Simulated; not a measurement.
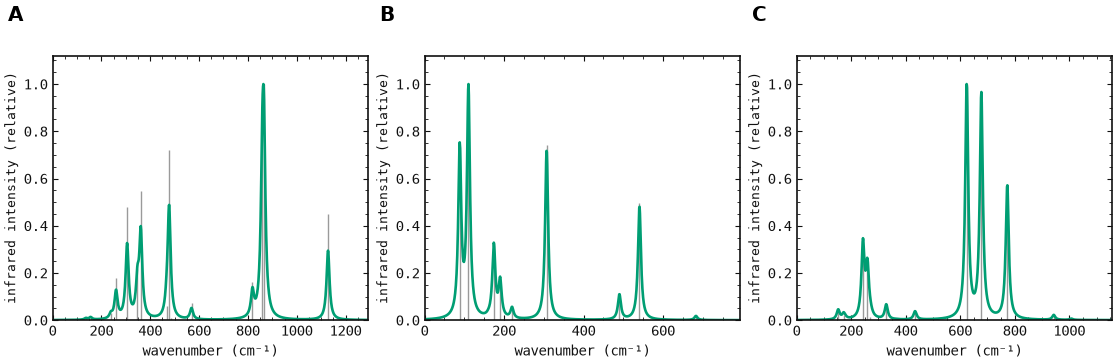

Each panel shows the infrared spectrum of the zone-centre phonons for one of these solids: Sc₂Si₂O₇, C2/m (No. 12), 11.5 Å³/atom; Sr₃Ti₂O₇, I4/mmm (No. 139), 12.7 Å³/atom; Ta₂O₅, Pbam (No. 55), 17.5 Å³/atom.

How it was computed, with an electronic-structure code: perturbation theory at the zone centre of a relaxed insulator, optical modes (intensities summed over a level), dielectric tensors and Born charges, a negative frequency is imaginary, spin-unpolarised plane waves. Level: PBEsol.

Question: Match the panels to the solids.

Answer: A is Sc₂Si₂O₇ (strongest line at 865.7, highest clear line at 1128.2 cm⁻¹); B is Sr₃Ti₂O₇ (strongest line at 110.4, highest clear line at 540.6 cm⁻¹); C is Ta₂O₅ (strongest line at 623.9, highest clear line at 772.5 cm⁻¹).

For Sc₂Si₂O₇, limits of the calculation: empty bands loosely converged; reference bands not vouched for.

For Sr₃Ti₂O₇, limits of the calculation: empty bands loosely converged; reference bands not vouched for.

For Ta₂O₅, limits of the calculation: empty bands loosely converged; reference bands not vouched for.

Timing: 3 timed runs behind this (PBEsol phonon) needed 36 s to 4.8 min of wall time each, on one NVIDIA H100 GPU, with 2 threads of AMD EPYC 7R13 (Zen 3). The hosts were shared with other jobs. The program was a development build.
